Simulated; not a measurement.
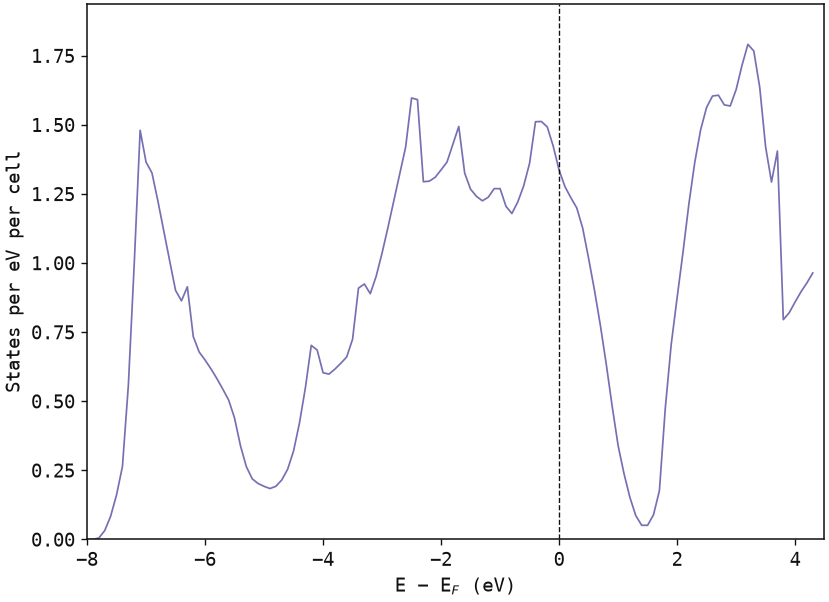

Density of states. Energies are counted from the Fermi level.

Calculation on rocksalt SnSb, space group Fm-3m, 2 atoms in the primitive cell; cubic a = 6.130 Å.

Method: PBE with D3(BJ)+ATM dispersion, all-electron LAPW, point nuclei, spin-orbit coupling, no magnetisation, 6×6×6 k mesh in the self-consistent step, Fermi-Dirac smearing of 0.01 eV.

Question: Metal or insulator, and how many states lie at the Fermi level?

Answer: It is a metal. The density of states at the Fermi level is about 1.4 per eV and cell (mean within 0.25 eV), or 0.68 per atom.

The density of states comes from the program's own step for it, whose mesh and broadening can differ from those of the self-consistent step. The k mesh is thin for a metal, so its Fermi level is uncertain by some hundredths of an eV. Most measured crystals of this composition in the Crystallography Open Database have another space group (No. 166). The k mesh is thin for a density of states, so fine features aren't converged.

Time and hardware: the run behind this (2 atoms in its input) took 36 s of wall time on one thread of Intel Xeon Platinum 8488C (Sapphire Rapids), with a peak memory of 0.47 GiB. The host was shared with other jobs. The program was a development build.
